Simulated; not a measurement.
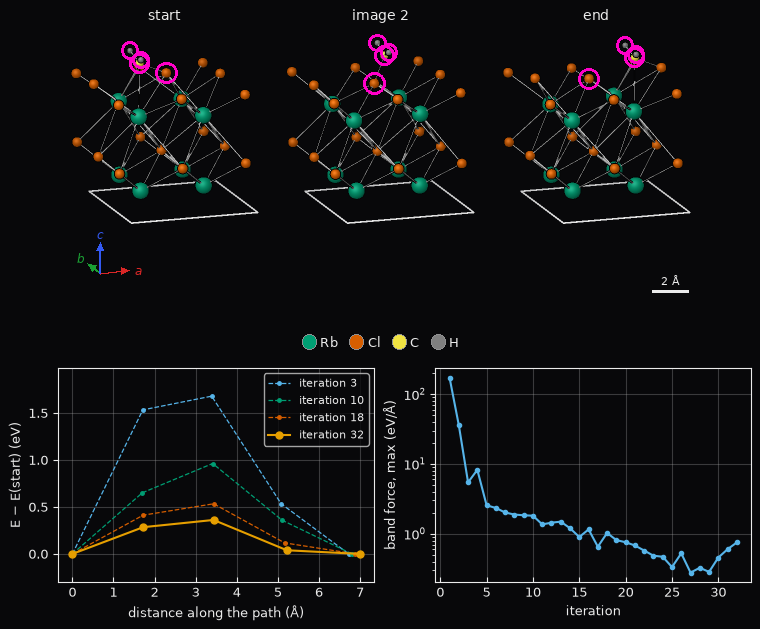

A nudged-elastic-band calculation for CH2 on RbCl(100) (19 atoms in the cell). Images are numbered from 0 (start) to 4 (end). The plot follows the band through its iterations. The picture is a ball-and-stick view of the simulation cell, with the vacuum cut short (origin moved), seen slightly off an axis. The atoms that move most are ringed. Bonds to atoms that aren't drawn are left out.

The calculation used an electronic-structure code, DFT PBE-D3(BJ), scalar-relativistic, plane waves, PAW.

The input:
```yaml
crystal:
  lattice:
    - [7.48, 0.0, 0.0]
    - [0.0, 7.48, 0.0]
    - [0.0, 0.0, 18.61]
  atoms:
    - { symbol: Rb, position: [0.0, 0.0, 0.0537346] }
    - { symbol: Cl, position: [0.24963788, 0.24996472, 0.139007] }
    - { symbol: Rb, position: [-0.00972322, -0.01378526, 0.28519514] }
    - { symbol: Cl, position: [0.24164525, 0.25043124, 0.35569915] }
    - { symbol: Rb, position: [0.0, 0.5, 0.0537346] }
    - { symbol: Cl, position: [0.24828567, 0.74991063, 0.14681858] }
    - { symbol: Rb, position: [-0.01074149, 0.51125504, 0.28345351] }
    - { symbol: Cl, position: [0.28671478, 0.74907345, 0.38645207] }
    - { symbol: Rb, position: [0.5, 0.0, 0.0537346] }
    - { symbol: Cl, position: [0.74977208, 0.24994234, 0.1392249] }
    - { symbol: Rb, position: [0.49438395, 0.00431111, 0.27356082] }
    - { symbol: Cl, position: [0.74292721, 0.24958652, 0.35339185] }
    - { symbol: Rb, position: [0.5, 0.5, 0.0537346] }
    - { symbol: Cl, position: [0.74955518, 0.74998382, 0.1431911] }
    - { symbol: Rb, position: [0.49445317, 0.49466021, 0.2731454] }
    - { symbol: Cl, position: [0.71354262, 0.74884072, 0.37076039] }
    - { symbol: C, position: [0.07429906, 0.74426197, 0.42445763] }
    - { symbol: H, position: [0.0418624, 0.61589844, 0.44877026] }
    - { symbol: H, position: [0.03995185, 0.86767417, 0.45219926] }
basis:
  ecutwfc: 420.0
kpoints:
  mp_grid: { grid: [2, 2, 1] }
hamiltonian:
  xc: pbe
  dispersion: d3bj
scf:
  occupations: { method: fermi_dirac, width: 0.02 }
  lower_state_search: "off"
  max_iter: 85
neb:
  images: 3
  f_tol: 0.05
  max_iterations: 32
  order_check: false
  spring: 100.0
  optimiser: fire
  constraints: [{ sites: [0, 4, 8, 12] }]
  final_atoms:
    - { symbol: Rb, position: [0.0, 0.0, 0.0537346] }
    - { symbol: Cl, position: [0.24977208, 0.24994234, 0.1392249] }
    - { symbol: Rb, position: [-0.00561605, 0.00431111, 0.27356082] }
    - { symbol: Cl, position: [0.24292721, 0.24958652, 0.35339185] }
    - { symbol: Rb, position: [0.0, 0.5, 0.0537346] }
    - { symbol: Cl, position: [0.24955518, 0.74998382, 0.1431911] }
    - { symbol: Rb, position: [-0.00554683, 0.49466021, 0.2731454] }
    - { symbol: Cl, position: [0.21354262, 0.74884072, 0.37076039] }
    - { symbol: Rb, position: [0.5, 0.0, 0.0537346] }
    - { symbol: Cl, position: [0.74963788, 0.24996472, 0.139007] }
    - { symbol: Rb, position: [0.49027678, -0.01378526, 0.28519514] }
    - { symbol: Cl, position: [0.74164525, 0.25043124, 0.35569915] }
    - { symbol: Rb, position: [0.5, 0.5, 0.0537346] }
    - { symbol: Cl, position: [0.74828567, 0.74991063, 0.14681858] }
    - { symbol: Rb, position: [0.48925851, 0.51125504, 0.28345351] }
    - { symbol: Cl, position: [0.78671478, 0.74907345, 0.38645207] }
    - { symbol: C, position: [0.57429906, 0.74426197, 0.42445763] }
    - { symbol: H, position: [0.5418624, 0.61589844, 0.44877026] }
    - { symbol: H, position: [0.53995185, 0.86767417, 0.45219926] }
```

Command:
```bash
dft run input.yaml --threads 2 --pin off --max-ram 5120MiB --backend cpu --events-out ev --progress --plain --runs-dir out
```

> How did the profile develop, and is the result final?

The result isn't final. The band hadn't converged when the run stopped after 32 iterations. The largest component of the band force went from 170 to 0.75 eV/Å. The barrier read from it is provisional: over the last two iterations the highest image moved from 0.38 eV to 0.36 eV. The spring constant is far from the usual few eV/Å², which spoils the spacing or the steps. The first iteration put the highest image at 38.44 eV. The two ends have the same energy, and the highest point, image 2, lies 0.36 eV above the start.

Limits of the set-up: the periodic images lie only 7.5 Å apart, so the values are limited by the cell's size.

Timing: the PBE-D3(BJ) path search behind this (19 atoms in its input) lasted 13 min of wall time on 2 threads of Intel Xeon 6975P-C (Granite Rapids), with a peak memory of 2.2 GiB. The host was shared with other jobs. The program was a development build.
